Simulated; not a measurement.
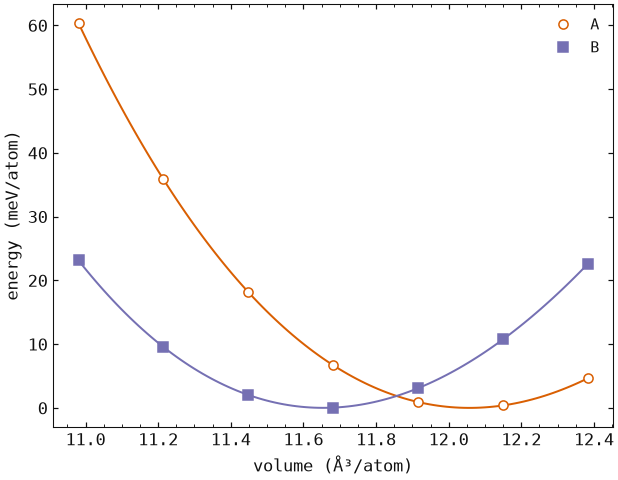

The figure compares two calculations of the energy against volume, each curve from its own zero. The first is for BP, space group F-43m (No. 216).

The cell holds 2 atoms.

Computed with an electronic-structure code: plane-wave Hartree-Fock, no spin polarisation; energies at scaled volumes of the given cell, shape and fractions fixed, counted from the fit's minimum, third-order Birch-Murnaghan fit. Level: HF.

```csv
setting,value
k mesh,5×5×5
occupations,Fermi–Dirac
smearing width,0.05 eV
potentials,built-in PAW
wave cutoff,420 eV
density cutoff,1680 eV
```

In the second, the level changes from HF to CAM-B3LYP.

Q: Which of A and B is the second calculation, and what did the change do?

A: B. The equilibrium volume falls from 12.06 to 11.65 Å³/atom (−3.4 %) and the bulk modulus hardly changes (175 and 174 GPa).

For both, limits of the calculation: coarse k mesh; the functional was run on potentials made for another functional.

V0 and the bulk modulus come from third-order Birch–Murnaghan fits.

Time and hardware: 16 timed runs behind this (inputs of 2 atoms) took 4.4 to 33 s of wall time each (median 4.8 s), on 2 threads of Arm Neoverse V2. Among them: HF single point (7 runs), 4.4 to 5.1 s each; CAM-B3LYP equation of state, 33 s. This isn't a like-for-like benchmark. The hosts were shared with other jobs. The program was a development build.
